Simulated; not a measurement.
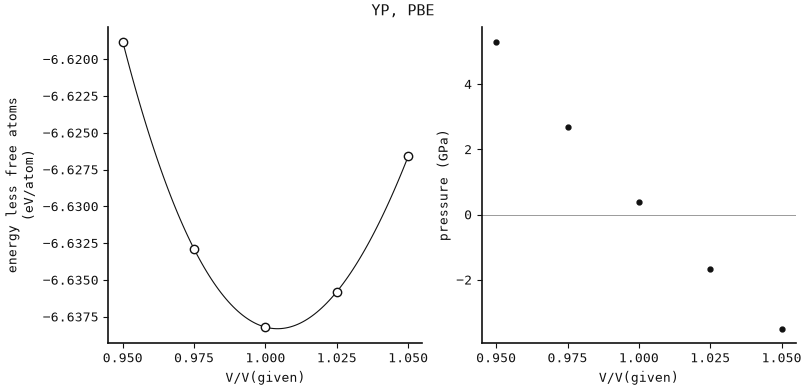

Computed with an electronic-structure code: periodic Kohn-Sham DFT of a crystal at fixed atoms, scaled to the stated factor times the given cell; pressure positive in compression, energy less spherical unpolarised free atoms. Level: PBE.

- method: all-electron LAPW
- relativity: scalar
- k mesh: 11×11×11
- occupations: Fermi–Dirac
- smearing width: 0.05 eV
- basis error target: 1 (meV/atom)
- nucleus: Gaussian

Cell as given: a = 4.004 Å, b = 4.004 Å, c = 4.004 Å, α = 60.00°, β = 60.00°, γ = 60.00°; 2 atoms.

Figure. Energy less free atoms and pressure against V/V(given) for YP, space group Fm-3m (No. 225).

V(given) is 22.69 Å³/atom.

A third-order Birch–Murnaghan fit gives V0 = 22.78 Å³/atom, B0 = 85.6 GPa and B′ = 4.2. The energy less free atoms is −6.6188 eV/atom at V/V(given) 0.950 and −6.6266 eV/atom at 1.050; the lowest computed point is at V/V(given) 1.000 (−6.6382 eV/atom), and no other minimum shows. The pressure falls from 5.305 GPa at V/V(given) 0.950 to −3.499 GPa at 1.050, and changes sign near 1.005.

Input of one of the runs behind the figure:
```
crystal:
  lattice:
    - [0.0, 2.831, 2.831]
    - [2.831, 0.0, 2.831]
    - [2.831, 2.831, 0.0]
  atoms:
    - { symbol: "Y", position: [0.5, 0.5, 0.5] }
    - { symbol: P, position: [0.0, 0.0, 0.0] }
kpoints:
  mp_grid: { grid: [11, 11, 11] }
  band_path:
    path:
      - [0.0, 0.0, 0.0]
      - [0.5, 0.0, 0.5]
      - [0.625, 0.25, 0.625]
      - [0.375, 0.375, 0.75]
      - [0.0, 0.0, 0.0]
      - [0.5, 0.5, 0.5]
      - [0.5, 0.25, 0.75]
      - [0.5, 0.0, 0.5]
    npoints: 8
scf:
  occupations: { method: fermi_dirac, width: 0.05 }
hamiltonian:
  xc: pbe
  pseudopotentials: { kind: all_electron, lapw: { basis_error: 0.001 } }
output:
  forces: true
  stress: true
  eigenvalues: true
  populations: true
  dos: { projected: true, de: 0.2, e_range: [-14, 8] }
```

Time and hardware: 5 timed runs behind this (inputs of 2 atoms) took 36 to 56 s of wall time each (median 45 s), on one thread (processor not recorded). The program was a development build.
